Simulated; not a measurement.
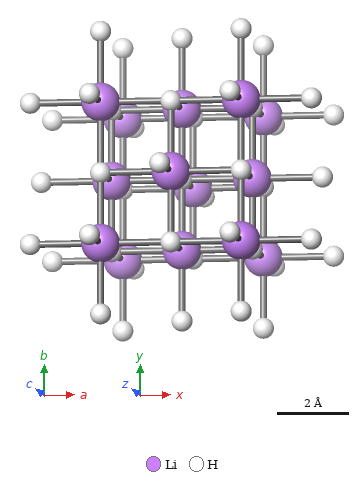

Energy scan for a crystal of LiH (Fm-3m), in which the cell is strained in shear in the xy plane, with the atoms kept at their fractional coordinates. x, y and z are the Cartesian axes of the input. The picture shows the reference cell. The picture is a ball-and-stick view of the conventional cell (4 times the calculation's cell), seen along the c axis, with a slight tilt. Lengths and directions refer to the drawn axes.

Method: DFT r2SCAN, scalar-relativistic, plane waves, PAW. (plane-wave cutoff 500 eV; k-point mesh 10 × 10 × 10; occupations gaussian; smearing width 0.05 eV; no spin polarisation). Energies (free energies at the smearing named) are counted from the cell as listed in its source, which wasn't relaxed.

```xyz
2
Lattice="0.0000 2.0325 2.0325 2.0325 0.0000 2.0325 2.0325 2.0325 0.0000" Properties=species:S:1:pos:R:3 pbc="T T T"
Li    0.0000    0.0000    0.0000
H     2.0325    2.0325    2.0325
```

> Give the energy at each point (the strain: −0.1000, −0.0750, −0.0500, −0.0250, 0.0000, 0.0125, 0.0250, 0.0375, 0.0500, 0.0625, 0.0750, 0.0875, 0.1000).

```
engineering shear strain  E − E(ref) (meV/atom)
                 −0.1000                   12.8
                 −0.0750                    7.2
                 −0.0500                    3.2
                 −0.0250                    0.8
                  0.0000                    0.0
                  0.0125                    0.2
                  0.0250                    0.8
                  0.0375                    1.8
                  0.0500                    3.2
                  0.0625                    5.0
                  0.0750                    7.2
                  0.0875                    9.8
                  0.1000                   12.8
```

Points that are alike by symmetry were computed once.

Of the computed points the lowest is at the strain 0.00, 0.0 meV/atom. At the ends of the scan the energy is 12.8 meV/atom (−0.10) and 12.8 meV/atom (0.10). The unrelaxed reference is under a pressure of −1.5 GPa. The distortion takes the space group from Fm-3m to Immm. At the strain −0.10 the cell of the drawing goes a 4.065 → 4.070 Å, b 4.065 → 4.070 Å, γ 90.0° → 95.7°.

Time and hardware: 9 of the runs behind this (r2SCAN single point; inputs of 2 atoms) took 1.5 to 4 s of wall time each (median 3.2 s), on one thread of Arm Neoverse V1. Launch command: `dft run input.yaml --threads 1 --pin off --max-ram 2560MiB --backend cpu --events-out ev --progress --plain --runs-dir out`. The hosts were shared with other jobs. The program was a development build.
